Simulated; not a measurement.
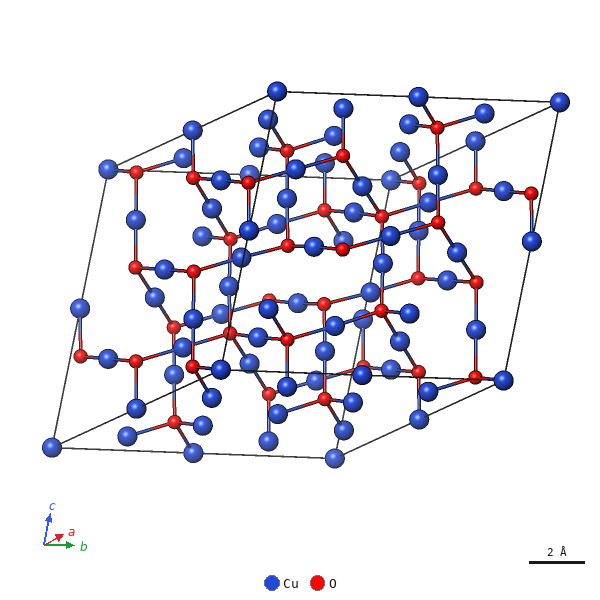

The image is a ball-and-stick drawing of a crystal, viewed from a general direction. Thin lines show the supercell, with boundary atoms drawn in all their periodic places. The host is Cu2O, in a cell of 72 sites, and the cell is neutral.

> What defect is present?

A copper vacancy. Around the empty site lie two O at about 1.8 Å.

Electronic-structure method: DFT PBE, scalar-relativistic, plane waves, PAW. Parameters: a basis cut at 420 eV, k-grid 2×2×2, Gaussian smearing of 0.02 eV, collinear spins.

> Does a spin moment come with the defect?

No net moment in this solution.

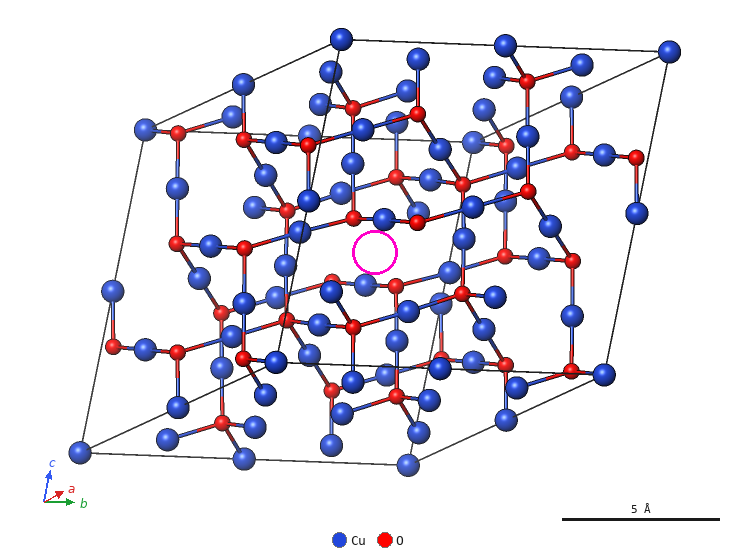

The same cell with a ring at the defect's site.

The atoms were relaxed in the host's cell with the program, DFT PBE, scalar-relativistic, plane waves, PAW.

Run time: the PBE relaxation behind this (71 atoms in its input) took 14 min (wall time) on 8 threads of Intel Xeon 6975P-C (Granite Rapids), with a peak memory of 14 GiB. The machine was shared, and the program was a development build.
